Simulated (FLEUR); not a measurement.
System: TiRh (space group P4/mmm).

How it was computed, with FLEUR MaX-R8.1 (later development tree): all-electron LAPW DFT, no spin polarisation; energies at scaled volumes of the given cell, shape and fractions fixed, counted from the fit's minimum, third-order Birch-Murnaghan fit. All runs: no spin polarisation.

- k mesh: 9×9×8
- occupations: Fermi–Dirac
- smearing width: 0.05 eV
- potentials: all electron

What does the calculation give for the energy against volume, with one curve for each functional? The cases: SCAN; LDA.

The fitted equilibrium volumes, smallest first, are LDA 14.066, SCAN 14.568 Å³/atom. The fitted bulk moduli, smallest first, are SCAN 215.5, LDA 225.6 GPa.

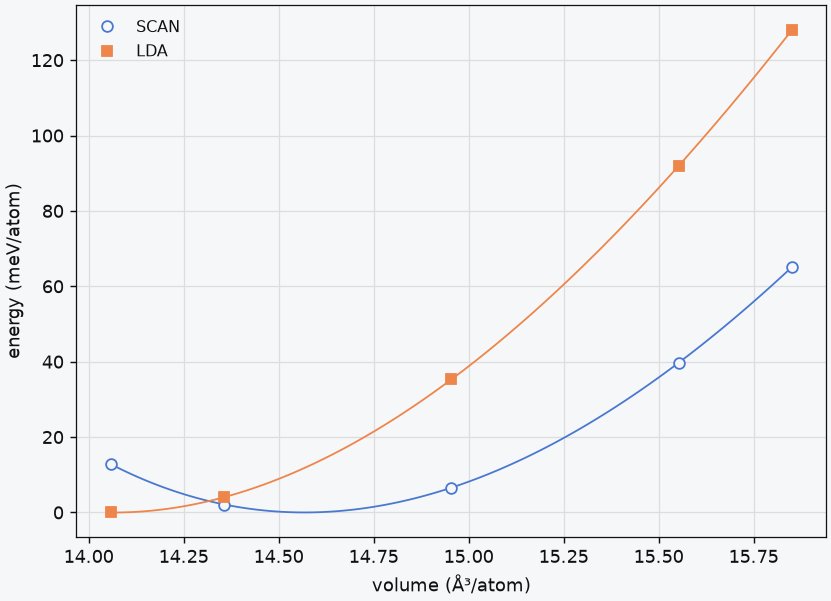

Limits of the calculation: the fit and the printed pressures may not fully agree, or the minimum may lie near the end of the range (LDA); the atomic fractions, and in a volume scan the shape, are frozen while scaling, which makes layered, chain and framework solids too stiff.
